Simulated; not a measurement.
**BaZn2As2: density, localisation and related maps**

```
CELL_PARAMETERS angstrom
4.10757 0.00000 0.00000
0.00000 4.10757 0.00000
0.00000 0.00000 13.62195
ATOMIC_POSITIONS crystal
Ba 0.00000 0.00000 0.00000
Ba 0.50000 0.50000 0.50000
As 0.00000 0.00000 0.36139
As 0.50000 0.50000 0.86139
As 0.50000 0.50000 0.13861
As 0.00000 0.00000 0.63861
Zn 0.50000 0.00000 0.25000
Zn 0.00000 0.50000 0.75000
Zn 0.00000 0.50000 0.25000
Zn 0.50000 0.00000 0.75000
```

Space group I4/mmm; a structure from a database of computed crystals, not necessarily the ambient phase; not relaxed (largest force 0.4 eV/Å).

Method: Kohn-Sham DFT of a periodic cell, PBE, built-in PAW.

In a PAW calculation such maps are meaningful between the atoms, not at the nuclei.

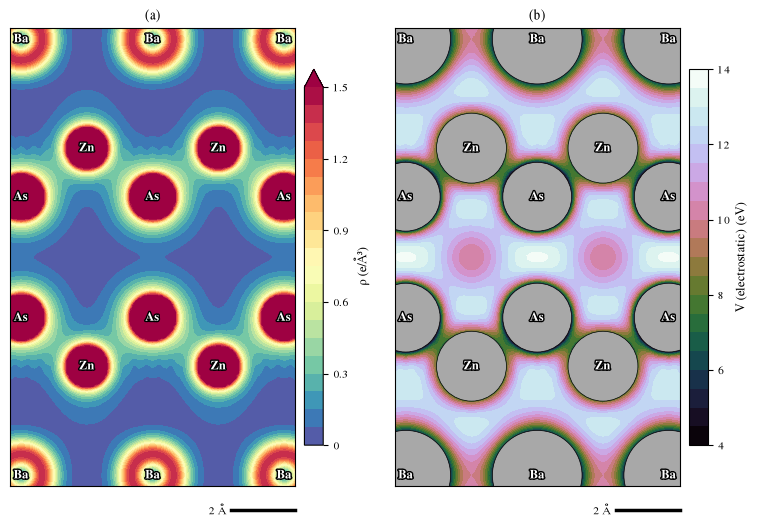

Figure 1. (a) valence electron density; (b) electrostatic potential energy of an electron on the (100) plane of the conventional cell. Grey discs cover the atomic cores in the potential map.

What does the map show?

Answer.
- The plane passes through Ba, As and Zn nuclei.
- Zn–As (2.55 Å): the density is about 0.36 e/Å³ at the midpoint.
- Between the atoms the lowest density in this plane is 0.02 e/Å³.
- Outside the cores the potential energy rises away from the atoms and is highest about 1.8 Å from the nearest atoms; its zero is arbitrary.

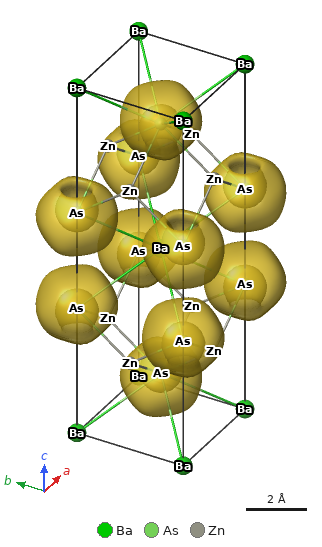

Figure 2. Isosurface of the ELF at 0.6 (yellow), seen at an oblique angle. Core shells and regions of very low density are left out. Sticks mark near contacts.

Describe the localisation domains.

Answer. The ELF exceeds this value in four regions wrapped around As (the valence shell of each), counted in one cell of 10 atoms. Regions shared between cells count once. Profiles from the grid: Zn–As (2.55 Å): the ELF is about 0.50 at the midpoint. Ba–As (3.46 Å): the ELF peaks at about 0.75 in the valence shell of As, 1.1 Å from its nucleus, and drops to about 0.10 between the two atoms: no localised pair shows between them.

Does the calculation make it a metal, or give it a gap?

Answer. It is metallic or semimetallic at this level of theory: no gap opens.

Cost: the PBE band structure behind this (5 atoms in its input) took 13 s of wall time on 2 threads of Intel Xeon 6975P-C (Granite Rapids), with a peak memory of 0.8 GiB. The command was `dft run input.yaml --threads 2 --pin off --max-ram 5632MiB --backend cpu --events-out ev --progress --plain --runs-dir out`. The host was shared, so the time is rough. The program was a development build.
